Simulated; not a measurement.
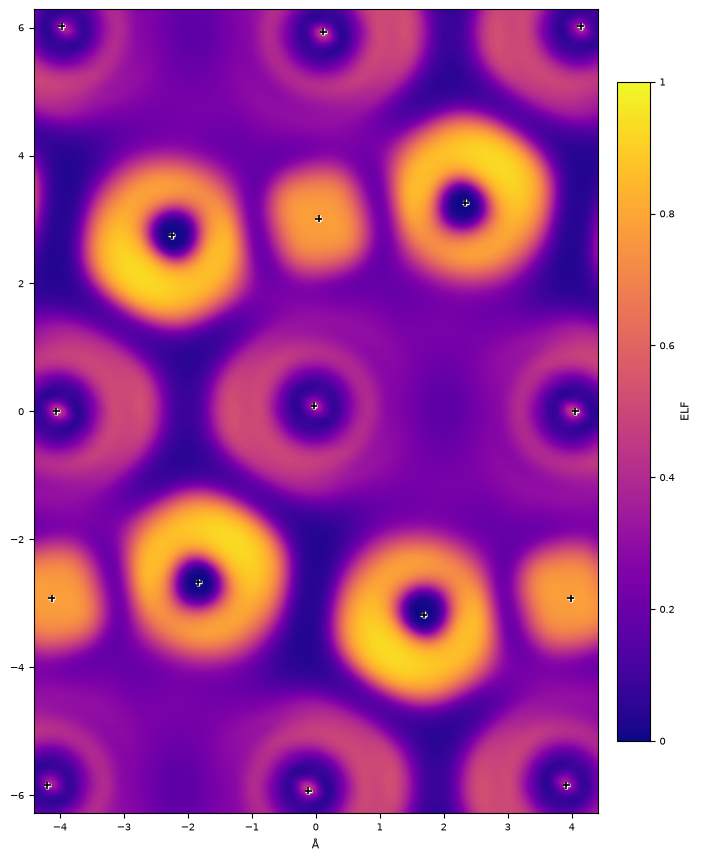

The ELF on a plane through atoms (crosses mark nuclei in the plane).

Computed with DFT PBE, scalar-relativistic, plane waves, PAW.

Candidates:
A. Cu, a = 3.63 Å, b = 3.63 Å, c = 3.63 Å, α = 90.00°, β = 90.00°, γ = 90.00°. Space group Fm-3m; computed without spin polarisation.
B. Bi$_{2}$Rh$_{3}$S$_{2}$, a = 11.49 Å, b = 8.43 Å, c = 8.11 Å, α = 90.00°, β = 133.35°, γ = 90.00°. Space group C2/m; a structure from a database of computed crystals, not necessarily the ambient phase; computed without spin polarisation.
C. Si, a = 5.47 Å, b = 5.47 Å, c = 5.47 Å, α = 90.00°, β = 90.00°, γ = 90.00°. Space group Fd-3m.

Which system is this?

Candidate B: Bi$_{2}$Rh$_{3}$S$_{2}$ on the (110) plane of the conventional cell, which holds Bi, Rh and S. Rh–S (2.31 Å): the ELF peaks at about 0.80 in the valence shell of S, 0.8 Å from its nucleus, and is about 0.35 at the midpoint. Bi–Rh (2.92 Å): the ELF is about 0.30 at the midpoint: no localised pair shows between them.

Cost: 3 timed runs behind this (PBE cell relaxation) took 1.9 s to 4.5 min of wall time each, on 1 to 8 threads of various AMD EPYC, Arm Neoverse and Intel Xeon processors. The hosts were shared with other jobs. The program was a development build.
